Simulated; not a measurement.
System: LiF.

Input

```
crystal:
  lattice:
    - [3.0620983315, 0.0, 0.0]
    - [-1.5310491657, 2.6518549439, 0.0]
    - [0.0, 0.0, 4.7082348772]
  atoms:
    - { symbol: Li, position: [0.3333333333, 0.6666666667, 0.3839784076] }
    - { symbol: Li, position: [0.6666666667, 0.3333333333, 0.8839784076] }
    - { symbol: F, position: [0.3333333333, 0.6666666667, 0.9910195924] }
    - { symbol: F, position: [0.6666666667, 0.3333333333, 0.4910195924] }
basis:
  ecutwfc: 520.0
kpoints:
  mp_grid: { grid: [9, 9, 6] }
hamiltonian:
  xc: lda
scf:
  occupations: { method: gaussian, width: 0.05 }
output:
  forces: true
  stress: true
  eigenvalues: true
  write_density: true
  write_potential: true
  elf: true
  volumetric_format: npy
```

Run with:

```sh
dft run input.yaml --threads 1 --pin off --max-ram 2048MiB --backend cpu --events-out ev --progress --plain --runs-dir out
```

Below, planes, directions and counts refer to the conventional cell (a = 3.06 Å, b = 3.06 Å, c = 4.71 Å, α = 90.00°, β = 90.00°, γ = 120.00°).

Space group P6₃mc; a structure from a database of computed crystals, not necessarily the ambient phase.

Level of theory: DFT LDA, scalar-relativistic, plane waves, PAW.

Question: What will maps of the valence pseudo-density and electron localisation function show?

Answer: Li–F (1.85 Å): ρ at the midpoint is about 0.43 e/Å³; the ELF peaks at about 0.85 in the valence shell of F, 0.6 Å from its nucleus, and falls to about 0 next to Li: a closed-shell, largely ionic contact.

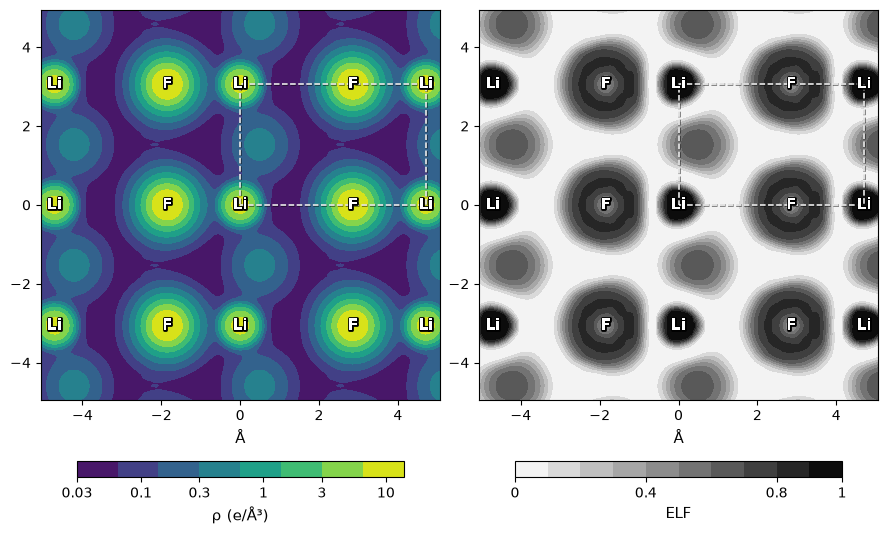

Computed valence pseudo-density and electron localisation function on the (11̄0) plane of the conventional cell, in this order. Atoms just off the plane (Li, 0.9 Å away and F, 0.9 Å away) can leave unmarked features too.

Core electrons are frozen (PAW), and the valence fields are smoothed inside the atomic spheres.

Run time: the LDA single point behind this (4 atoms in its input) took 1.3 s (wall time) on one thread of AMD EPYC 9R45 (Zen 5), with a peak memory of 0.39 GiB. The host was shared, so the time is rough. The program was a development build.
